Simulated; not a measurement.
Al₃Cu

```cif
data_structure
_symmetry_space_group_name_H-M 'P 1'
_symmetry_Int_Tables_number 1
_cell_length_a 2.7909
_cell_length_b 2.7909
_cell_length_c 7.5925
_cell_angle_alpha 90.000
_cell_angle_beta 90.000
_cell_angle_gamma 90.000
_cell_volume 59.14
loop_
_atom_site_label
_atom_site_type_symbol
_atom_site_fract_x
_atom_site_fract_y
_atom_site_fract_z
_atom_site_occupancy
Al1 Al 0.00000 0.00000 0.50000 1
Al2 Al 0.50000 0.50000 0.22426 1
Al3 Al 0.50000 0.50000 0.77574 1
Cu1 Cu 0.00000 0.00000 0.00000 1
```

Space group P4/mmm; a structure from a database of computed crystals, not necessarily the ambient phase; changed on purpose from its base cell (volume × 0.98, shape and atoms relaxed); computed without spin polarisation.

Computed with DFT PBE, scalar-relativistic, plane waves, PAW.

> What can the converged valence pseudo-density and electron localisation function tell about the bonding?

Al–Cu (2.61 Å): ρ is about 0.26 e/Å³ halfway; the ELF is about 0.45 at the midpoint.
Al–Al (2.88 Å): the density is about 0.2 e/Å³ at the midpoint; the ELF peaks at about 0.65 between the atoms.

> Metal or insulator at this level of theory?

It has no gap at the Fermi level in this calculation.

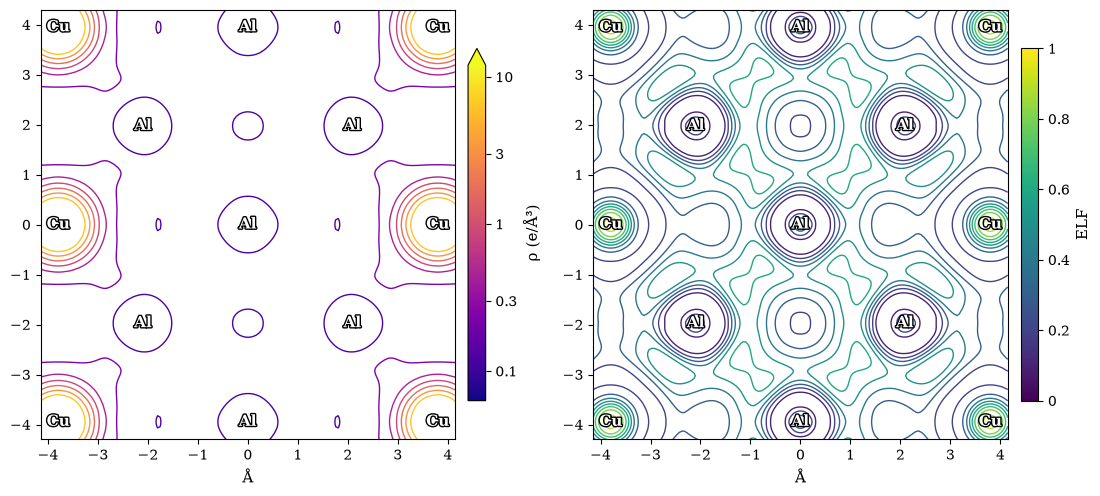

Computed valence pseudo-density and electron localisation function on the (110) plane of the conventional cell, in this order. 

Core electrons are frozen (PAW), and the valence fields are smoothed inside the atomic spheres.

Cost: the PBE fixed-volume relaxation behind this (4 atoms in its input) took 18 s of wall time on one thread of AMD EPYC 9R45 (Zen 5), with a peak memory of 0.55 GiB. Command: `dft run input.yaml --threads 1 --pin off --max-ram 3072MiB --backend cpu --events-out ev --progress --plain --runs-dir out`. The host was shared with other jobs. The program was a development build.
